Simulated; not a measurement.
# Geometry relaxation of Ag

System: Ag (I4/mmm, 2 atoms in the cell).
Method: DFT LDA, scalar-relativistic, plane waves, PAW, no spin polarisation.

The structure derives from a Materials Project entry. It belongs to a series of runs on one base structure; here: film's bulk on the substrate's plane, third vector and atoms relaxed. Figures and captions count atoms from 1; the log counts them from 0 in places.

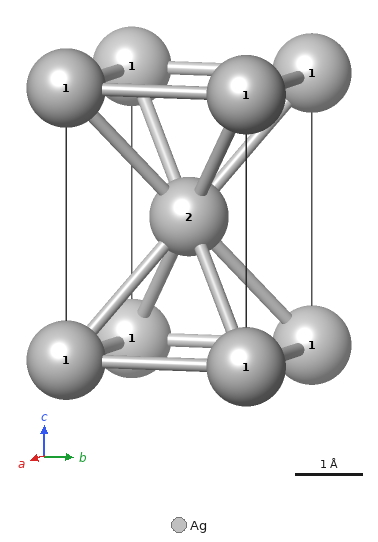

*The structure as given in the input (ball-and-stick view of the reduced cell, seen slightly off an axis; atoms are numbered from 1 in the order of the input).*

Near neighbours in the crystal (not all of them lie inside the picture): Ag has 12 Ag at 2.82 to 2.91 Å.

**The input**
```yaml
crystal:
  lattice:
    - [4.1210459609, 0.0, 0.0]
    - [0.0, 4.1210459609, 0.0]
    - [-2.0605229805, 0.0, 1.9316481694]
  atoms:
    - { symbol: Ag, position: [0.0, 0.0, 0.0] }
    - { symbol: Ag, position: [0.5, 0.5, 0.0] }
basis:
  ecutwfc: 420
kpoints:
  mp_grid: { grid: [9, 9, 18] }
hamiltonian:
  xc: lda
scf:
  occupations: { method: gaussian, width: 0.1 }
output:
  forces: true
  stress: true
  eigenvalues: true
  write_density: true
  write_potential: true
  elf: true
  volumetric_format: npy
relax:
  adjacent_minimum: "off"
  f_tol: 0.01
  max_steps: 50
  cell: { fix: [a, b, gamma], stress_tol: 0.1 }
```

Run on 4 threads of Intel Xeon @ 2.50GHz (Skylake/Cascade Lake), 192 GiB of memory available, shared host.

Launch command:
```bash
dft run input.yaml --threads 4 --pin off --max-ram 8192MiB --backend cpu --events-out ev --progress --plain --runs-dir out
```

**What the program printed**
```
Engine: dft, x86_64-unknown-linux-gnu
Pseudopotentials: kind: paw
Pseudopotential: Ag, paw, valence charge 19, recommended cutoff 420 eV (normal), Ag.paw
Functional definition: SPW92
  exchange = slater_x
  correlation = pw_c
Crystal: 2 atoms, lattice volume = 32.805 Å³
Basis set: ecut = 420 eV, 661 PW (Γ)
Bands: 23, of which v1, the nominal top of the filled ones, is band 19 counted from 1 (18 counted from 0)
Symmetry: 16 space group operations
Space group: I4/mmm (ITA 139), of the structure as read, at distance tolerance 3.2e-5 Å
k-points: 250 of 1458
Non-local potential: Ag, projectors of the file, l = 0: 3, l = 1: 2, l = 2: 2, l = 3: 1
PAW form: soft (Blöchl's): semilocal exchange-correlation on the pseudo side does not see the compensation charge
PAW frozen core: Ag, regenerated for the run's functional, and the local potential with it (the file was generated under x = pbe(κ = 0.804, μ = 0.2195149727645171), c = pbe(β = 0.06672455060314922))
PAW one-centre angular grid: Ag, 590 points (default); XC on 64 Gauss nodes
Initial density: superposition of atomic densities (neutral atoms: chi_scale 0, normalization atom), corrected by the library's trained network
Initial wavefunctions: pseudopotential atomic-orbital guess
Functional: x = slater, c = lda
SCF iter   1: F=—  HF=-14916.312387 eV  |F-HF|=—  |Δ(HF+E_count)|=         —  Δρ=1.42e-2  dr2=5.56e-2  ethr=1.77e-3  ⟨swp⟩=4.5  Hψ=20897  notcnv=0
preconditioner: auto → Kerker (q_TF=auto, 2.796 Å⁻¹)  [metal: Δε(μ)=0.059 eV  Ē_g=11.412 eV  σ=0.100 eV  W_gap=0.30  n_scr=14 (ndim 8)  ℏωp=30.4 eV  f_vac=0.000  D(μ)=0.32/eV (n_scr^D=0)]
SCF iter   2: F=—  HF=-14916.297120 eV  |F-HF|=—  |Δ(HF+E_count)|=   1.53e-2  Δρ=4.42e-3  dr2=4.00e-3  ethr=1.46e-4  ⟨swp⟩=2.6  Hψ=10667  notcnv=0  defer=4
SCF iter   3: F=—  HF=-14916.295847 eV  |F-HF|=—  |Δ(HF+E_count)|=   1.27e-3  Δρ=1.69e-3  dr2=3.20e-4  ethr=1.05e-5  ⟨swp⟩=2.1  Hψ=7371  notcnv=0  defer=4
SCF iter   4: F=—  HF=-14916.295762 eV  |F-HF|=—  |Δ(HF+E_count)|=   8.45e-5  Δρ=1.63e-4  dr2=4.00e-6  ethr=8.43e-7  ⟨swp⟩=3.0  Hψ=11307  notcnv=0  defer=4
SCF iter   5: F=—  HF=-14916.295769 eV  |F-HF|=—  |Δ(HF+E_count)|=   6.33e-6  Δρ=2.22e-5  dr2=1.76e-7  ethr=1.05e-8  ⟨swp⟩=2.8  Hψ=11064  notcnv=0  defer=4
SCF iter   6: F=-14916.295769 eV  HF=-14916.295769 eV  |F-HF|=9.73e-10  |Δ(HF+E_count)|=   3.51e-8  Δρ=3.97e-6  dr2=4.62e-9  ethr=2.63e-10  ⟨swp⟩=6.8  Hψ=29141  notcnv=0
SCF 1 converged in 6 iterations: F = -14916.295769 eV  dr2 = 4.62e-9
  greatest PAW one-centre occupation: 1.002 electrons in one spin orbital (limit 2), on the Ag atom at site 1 (counted from 0), in its partial waves of l = 0
relax step   1: F+E_penalty+E_count = -14916.29576878 eV  Δ(F+E_penalty+E_count) = +0.000e0 eV  max|allowed force component| = 6.311e-30 eV/Å  Δτ_max = 0.0000 Å  P = -3.081 GPa  Ω = 32.805 Å³  fix = [a, b, gamma]  reactions: a -3.751, b -3.751 GPa  (6 SCF iters, dr2 threshold 1.00e-7 eV, accepted)
Crystal: 2 atoms, lattice volume = 32.379 Å³
Basis set: ecut = 420 eV, 645 PW (Γ)
Initial density: handed on by an earlier stage of this run
Initial wavefunctions: those handed on with the density
iter 1 solved again at ethr=2.18e-6 eV; its pass at ethr=3.10e-3 eV (dr2=8.27e-4 eV) is discarded
SCF iter   1: F=—  HF=-14916.297828 eV  |F-HF|=—  |Δ(HF+E_count)|=         —  Δρ=1.42e-3  dr2=6.68e-4  ethr=2.18e-6  ⟨swp⟩=2.0  Hψ=28925  notcnv=0
preconditioner: auto → Kerker (q_TF=auto, 2.802 Å⁻¹)  [metal: Δε(μ)=0.034 eV  Ē_g=11.618 eV  σ=0.100 eV  W_gap=0.19  n_scr=14 (ndim 8)  ℏωp=30.6 eV  f_vac=0.000  D(μ)=0.36/eV (n_scr^D=0)]
SCF iter   2: F=—  HF=-14916.297652 eV  |F-HF|=—  |Δ(HF+E_count)|=   1.76e-4  Δρ=6.33e-4  dr2=1.05e-4  ethr=1.76e-6  ⟨swp⟩=2.5  Hψ=8207  notcnv=0
SCF iter   3: F=—  HF=-14916.297620 eV  |F-HF|=—  |Δ(HF+E_count)|=   3.12e-5  Δρ=2.39e-4  dr2=1.22e-5  ethr=2.76e-7  ⟨swp⟩=1.9  Hψ=6919  notcnv=0
SCF iter   4: F=—  HF=-14916.297618 eV  |F-HF|=—  |Δ(HF+E_count)|=   2.27e-6  Δρ=4.21e-5  dr2=3.24e-7  ethr=3.20e-8  ⟨swp⟩=2.8  Hψ=10353  notcnv=0
SCF iter   5: F=-14916.297618 eV  HF=-14916.297618 eV  |F-HF|=1.31e-8  |Δ(HF+E_count)|=   1.17e-8  Δρ=1.01e-5  dr2=2.77e-8  ethr=5.26e-10  ⟨swp⟩=6.7  Hψ=29102  notcnv=0
SCF 2 converged in 5 iterations: F = -14916.297618 eV  dr2 = 2.77e-8
relax step   2: F+E_penalty+E_count = -14916.29761805 eV  Δ(F+E_penalty+E_count) = -1.849e-3 eV  max|allowed force component| = 7.889e-31 eV/Å  Δτ_max = 0.0000 Å  P = -1.372 GPa  Ω = 32.379 Å³  energy of the carried Pulay correction = +5.679e-5 eV  fix = [a, b, gamma]  reactions: a -2.260, b -2.260 GPa  (5 SCF iters, dr2 threshold 2.00e-7 eV, accepted)
Crystal: 2 atoms, lattice volume = 32.459 Å³
iter 1 solved again at ethr=7.05e-8 eV; its pass at ethr=3.10e-3 eV (dr2=2.68e-5 eV) is discarded
SCF iter   1: F=—  HF=-14916.297716 eV  |F-HF|=—  |Δ(HF+E_count)|=         —  Δρ=2.62e-4  dr2=2.27e-5  ethr=7.05e-8  ⟨swp⟩=2.0  Hψ=26868  notcnv=0
preconditioner: auto → Kerker (q_TF=auto, 2.801 Å⁻¹)  [metal: Δε(μ)=0.042 eV  Ē_g=11.610 eV  σ=0.100 eV  W_gap=0.23  n_scr=14 (ndim 8)  ℏωp=30.6 eV  f_vac=0.000  D(μ)=0.34/eV (n_scr^D=0)]
SCF iter   2: F=—  HF=-14916.297710 eV  |F-HF|=—  |Δ(HF+E_count)|=   6.01e-6  Δρ=1.20e-4  dr2=3.63e-6  ethr=5.97e-8  ⟨swp⟩=2.5  Hψ=8350  notcnv=0
SCF iter   3: F=—  HF=-14916.297708 eV  |F-HF|=—  |Δ(HF+E_count)|=   1.10e-6  Δρ=4.40e-5  dr2=4.28e-7  ethr=9.55e-9  ⟨swp⟩=1.7  Hψ=6445  notcnv=0
SCF iter   4: F=-14916.297708 eV  HF=-14916.297708 eV  |F-HF|=4.10e-9  |Δ(HF+E_count)|=   8.59e-8  Δρ=8.81e-6  dr2=1.37e-8  ethr=5.26e-10  ⟨swp⟩=7.0  Hψ=30221  notcnv=0
SCF 3 converged in 4 iterations: F = -14916.297708 eV  dr2 = 1.37e-8
relax step   3: F+E_penalty+E_count = -14916.29770840 eV  Δ(F+E_penalty+E_count) = -9.035e-5 eV  max|allowed force component| = 1.657e-29 eV/Å  Δτ_max = 0.0000 Å  P = -1.707 GPa  Ω = 32.459 Å³  energy of the carried Pulay correction = +4.602e-5 eV  fix = [a, b, gamma]  reactions: a -2.559, b -2.559 GPa  (4 SCF iters, dr2 threshold 2.00e-7 eV, accepted)
Initial wavefunctions: pseudopotential atomic-orbital guess (no wavefunctions were taken with the density)
iter 1 solved again at ethr=3.42e-10 eV; its pass at ethr=3.10e-3 eV (dr2=1.30e-7 eV) is discarded
SCF iter   1: F=—  HF=-14916.297659 eV  |F-HF|=—  |Δ(HF+E_count)|=         —  Δρ=2.06e-5  dr2=2.46e-8  ethr=3.42e-10  ⟨swp⟩=4.0  Hψ=41281  notcnv=0
preconditioner: auto → Kerker (q_TF=auto, 2.801 Å⁻¹)  [metal: Δε(μ)=0.041 eV  Ē_g=11.608 eV  σ=0.100 eV  W_gap=0.23  n_scr=14 (ndim 8)  ℏωp=30.6 eV  f_vac=0.000  D(μ)=0.34/eV (n_scr^D=0)]
SCF iter   2: F=—  HF=-14916.297659 eV  |F-HF|=—  |Δ(HF+E_count)|=   1.73e-9  Δρ=1.14e-5  dr2=9.24e-9  ethr=6.47e-11  ⟨swp⟩=1.0  Hψ=5750  notcnv=0
SCF iter   3: F=—  HF=-14916.297659 eV  |F-HF|=—  |Δ(HF+E_count)|=   1.17e-9  Δρ=1.44e-6  dr2=5.06e-10  ethr=2.43e-11  ⟨swp⟩=1.3  Hψ=5859  notcnv=0
SCF iter   4: F=—  HF=-14916.297659 eV  |F-HF|=—  |Δ(HF+E_count)|=  1.82e-11  Δρ=5.83e-7  dr2=1.06e-10  ethr=1.00e-12  ⟨swp⟩=5.2  Hψ=24295  notcnv=0
SCF iter   5: F=-14916.297659 eV  HF=-14916.297659 eV  |F-HF|=3.64e-12  |Δ(HF+E_count)|=  9.09e-12  Δρ=1.32e-7  dr2=3.70e-12  ethr=1.00e-12  ⟨swp⟩=5.0  Hψ=23606  notcnv=0
SCF 4 converged in 5 iterations: F = -14916.297659 eV  dr2 = 3.70e-12
relax step   4: F+E_penalty+E_count = -14916.29765905 eV  Δ(F+E_penalty+E_count) = +4.935e-5 eV  max|allowed force component| = 2.209e-29 eV/Å  Δτ_max = 0.0000 Å  P = -1.705 GPa  Ω = 32.459 Å³  fix = [a, b, gamma]  reactions: a -2.558, b -2.558 GPa  stress off target by 1.03e-3 GPa on what of the cell is left free  SCF on the basis re-selected at this cell (its energy is not comparable with the rows above)  (5 SCF iters)
```

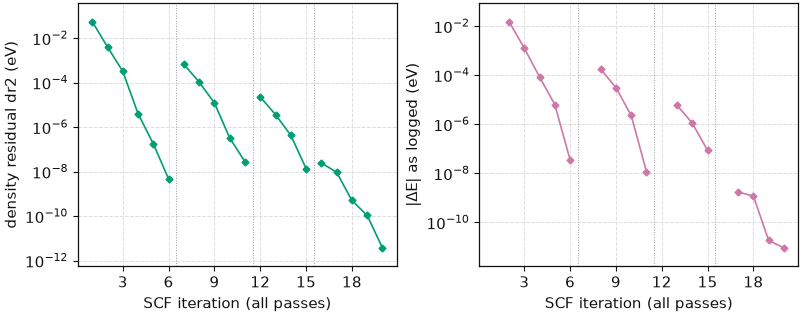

*Convergence of the self-consistent field: density residual dr2 and size of the energy change against the SCF iteration. The dotted lines part the SCF passes of the relaxation: geometry steps, rejected trials and re-solves on a re-selected basis.*

The passes take 6, 5, 4 and 5 iterations.

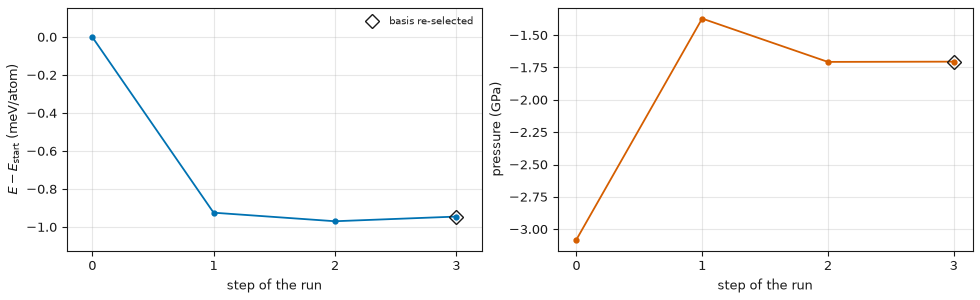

*Progress of the relaxation, step by step (the first geometry is step 0 here and step 1 in the log).*

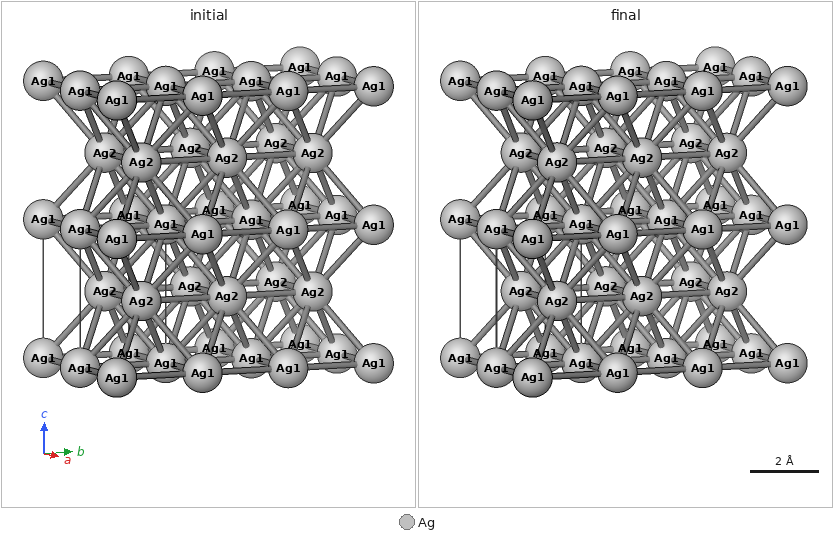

*Before (left) and after (right) the relaxation, at one scale (ball-and-stick view of the reduced cell, repeated 2 × 3 × 2, seen slightly off an axis).*

The energy falls by 1.0 meV per atom in 2 geometry steps. All forces vanish by symmetry, so only the cell relaxes. The pressure goes from −3.08 to −1.70 GPa. The atoms keep their places relative to the cell (all moves are under 0.005 Å). The volume changes by −1.1 %, with a = b 2.824 → 2.810 Å (−0.5 %), c stays at 4.121 Å, γ 93.7° → 94.3°. Among the contacts that change: Ag1–Ag1 2.824 → 2.810 Å. The space group stays I4/mmm (No. 139). A last SCF at the same geometry on a re-selected plane-wave basis shifts the energy by +0.0 meV per atom. (Atoms are counted from 1 in the order of the input.)

```
basis re-selected at this cell: Δ(F+E_penalty+E_count) = +4.935e-5 eV, ΔP = +0.002 GPa vs the last step (what re-selecting the basis moved, of the pressure what is left beyond the Pulay correction that the steps carried, after the strain that the cell walked since its last selection, with what the two solves' SCF thresholds leave and, on support functions, any second-order correction that the steps lacked; it is no measure of the basis error at this ecutwfc). This SCF's stress stands 1.03e-3 GPa from its target on what of the cell is left free (relax.cell.stress_tol is 1.00e-1 GPa) and its largest allowed force component is 2.21e-29 eV/Å (relax.f_tol is 1.00e-2 eV/Å): within both
SCF converged after 5 iterations
Free energy (F): -14916.297659 eV
Harris-Foulkes:  -14916.297659 eV  (|F-HF|=3.64e-12)
Internal energy: -14916.295976 eV  (E = F + TS)
E sigma→0 (E₀):  -14916.296818 eV
Entropy (-TS):   -0.001683 eV (-0.841 meV/atom)
Fermi energy:    18.074664 eV
--- Per-component energies (eV) ---
  E_band       = -442.340670
  E_kinetic    = 1056.227315
  E_local      = -4241.396411  (includes V_loc(G=0)·N_el)
  E_nonlocal   = 172.474340
  E_hartree    = 1933.273953
  E_xc         = -368.379119
  E_vxc        = -470.540824  (∫ρ·V_xc dr)
  E_paw        = -7540.153320  (= ΣΔE_a)
  E_vpaw       = -825.653625  (= ΣTr[D̂ρ^β])
  E_aug_tail   = 0.000511  (compensation charges beyond the density's cutoff)
  E_ewald      = -5929.792861
  E_core_change = 1.449615  (= ΣΔE_core)
  E_smearing   = -0.001683  (= −TS)
  E_closure    = -0.000000  (closes the sum)
  Σ components = -14916.297659   (vs F -14916.297659, Δ=0.00e0)
--- Forces (eV/Å), atoms counted from 1 ---
  atom   1  Ag     0.00000000    -0.00000000     0.00000000
  atom   2  Ag     0.00000000    -0.00000000     0.00000000
  max |Σ_I F_I| component: 5.68e-29 eV/Å
--- Stress (GPa, compression-positive) ---
       -2.557756       0.000000      -0.000000
       -0.000000      -2.557756      -0.000000
       -0.000000      -0.000000       0.001032
  P = ⅓ Tr σ = -1.7048 GPa (-17.048 kbar)
--- Band table (eV; the first three rows and the last of 250) ---
  k-point 0: bands = ["-73.7790", "-73.7518", "-37.4076", "-37.2983", "-37.2681", "-37.2175", "-37.2175", "-37.2129", "9.8662", "11.3477", "11.5368", "13.0173", "13.0173", "13.4988", "14.0372", "14.5486", "15.1383", "15.2247", "15.5717", "19.1514", "24.5475", "29.3166", "29.4942"]
  k-point 1: bands = ["-73.7780", "-73.7517", "-37.4034", "-37.2985", "-37.2723", "-37.2205", "-37.2205", "-37.2192", "10.0154", "11.4340", "11.5996", "13.0685", "13.0685", "13.4296", "14.0687", "14.4947", "15.0725", "15.2251", "15.2391", "19.6080", "24.5565", "28.9090", "28.9586"]
  k-point 2: bands = ["-73.7750", "-73.7517", "-37.3913", "-37.2992", "-37.2844", "-37.2372", "-37.2289", "-37.2289", "10.4473", "11.6730", "11.7884", "13.2208", "13.2208", "13.2345", "14.1603", "14.3509", "14.5396", "14.8842", "15.2259", "20.6746", "24.5933", "27.8762", "27.8858"]
  k-point 249: bands = ["-73.7599", "-73.7566", "-37.3470", "-37.3348", "-37.3051", "-37.2883", "-37.2606", "-37.2517", "12.4578", "12.6147", "12.8260", "12.8479", "12.9799", "13.2609", "13.7620", "13.9543", "14.0097", "14.2997", "16.3885", "17.3104", "28.4018", "28.6571", "29.4859"]
--- Relaxed structure (3 steps of the walk, 3 accepted, 1 SCFs on fresh bases) ---
  F+E_penalty+E_count = -14916.29765905 eV   max|allowed force component| = 2.209e-29 eV/Å   (the final SCF, on the basis selected at the relaxed cell)
  cell:  # Å, volume = 32.4594 Å³
    - [4.1210459609, 1.1842930285195867e-26, 5.3335815782303106e-11]
    - [1.1749292665825412e-26, 4.1210459609, 7.235005649124617e-18]
    - [-2.0605229804747367, 3.3912471556797374e-18, 1.9112844101039226]
  atoms:
    - { symbol: Ag, position: [0.0, 0.0, 0.0] }
    - { symbol: Ag, position: [0.5000000000000001, 0.5000000000000001, -1.6155871338926322e-27] }
```

**Trajectory as extended XYZ (Å, eV, eV/Å), 4 frames, from step=1 to step=4**
```
2
Lattice="4.1210 0.0000 0.0000 0.0000 4.1210 0.0000 -2.0605 0.0000 1.9316" Properties=species:S:1:pos:R:3:forces:R:3 step=1 energy=-14916.29577 pressure_GPa=-3.08
Ag    0.0000    0.0000    0.0000    0.0000   0.0000   0.0000
Ag    2.0605    2.0605    0.0000    0.0000   0.0000   0.0000
2
Lattice="4.1210 0.0000 0.0000 0.0000 4.1210 0.0000 -2.0605 0.0000 1.9065" Properties=species:S:1:pos:R:3:forces:R:3 step=2 energy=-14916.29762 pressure_GPa=-1.37
Ag    0.0000    0.0000    0.0000    0.0000   0.0000   0.0000
Ag    2.0605    2.0605    0.0000    0.0000   0.0000   0.0000
2
Lattice="4.1210 0.0000 0.0000 0.0000 4.1210 0.0000 -2.0605 0.0000 1.9113" Properties=species:S:1:pos:R:3:forces:R:3 step=3 energy=-14916.29771 pressure_GPa=-1.71
Ag    0.0000    0.0000    0.0000    0.0000   0.0000   0.0000
Ag    2.0605    2.0605    0.0000    0.0000   0.0000   0.0000
2
Lattice="4.1210 0.0000 0.0000 0.0000 4.1210 0.0000 -2.0605 0.0000 1.9113" Properties=species:S:1:pos:R:3:forces:R:3 step=4 energy=-14916.29766 pressure_GPa=-1.70
Ag    0.0000    0.0000    0.0000    0.0000   0.0000   0.0000
Ag    2.0605    2.0605    0.0000    0.0000   0.0000   0.0000
```

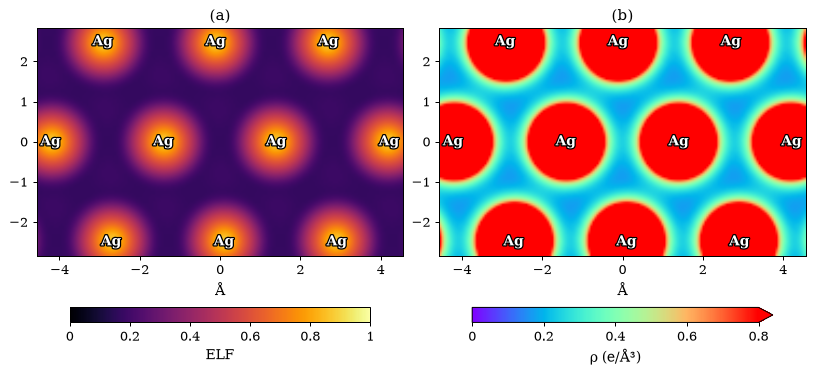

*(a) electron localisation function; (b) valence pseudo-density on the (110) plane of the calculation cell.*

Atoms in the plane: Ag. Ag–Ag (2.81 Å): ρ is about 0.25 e/Å³ halfway; the ELF is about 0.15 at the midpoint; no shared electron pair. Ag–Ag (2.91 Å): the density is about 0.22 e/Å³ at the midpoint; the ELF is about 0.15 at the midpoint (no localised pair between them). Away from the nuclei the density in this plane falls to 0.17 e/Å³ at its lowest. The strong features right at Ag lie inside the PAW spheres (semicore, d or f shells) and say nothing about bonding. The plotted fields are those of the smooth pseudo-waves, so they aren't physical inside the PAW spheres.

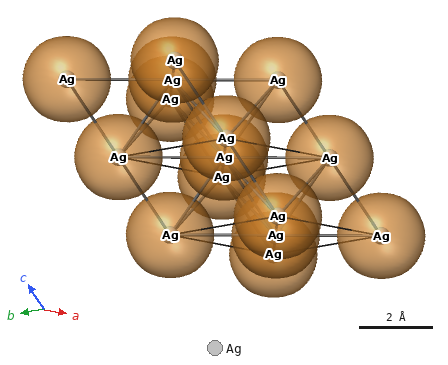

*Isosurface of the valence charge density (pseudo) at 0.3 e/Å³ (orange), seen at an oblique angle. Sticks mark near contacts. The outline is the calculation cell.*

At this value the density breaks into separate islands; it holds about 90 % of the electrons treated as valence (semicore included). It is pinched off along the Ag–Ag (2.81 Å) and Ag–Ag (2.91 Å) contacts. On the grid the lowest density along these lines, outside the cores, is 0.25 e/Å³ (Ag–Ag, 2.81 Å) and 0.22 e/Å³ (Ag–Ag, 2.91 Å).

**Key numbers**

| quantity | value |
| --- | --- |
| outcome | converged |
| space group (tolerance 0.01 Å) | I4/mmm (139) |
| electrons treated | 38 |
| free energy | −14916.2977 eV |
| Fermi energy | 18.075 eV |
| gap on the k-point mesh | none (metallic) |
| pressure | −1.70 GPa |
| final volume | 32.46 Å³ |
| largest force (length of the vector) at the end | under 0.001 eV/Å |
| final cell | a = 4.121 Å, b = 4.121 Å, c = 2.810 Å, α = 90.00°, β = 137.15°, γ = 90.00° |
| wall time | 17 s (CPU time 60 s) |
| peak memory | 0.52 GiB |
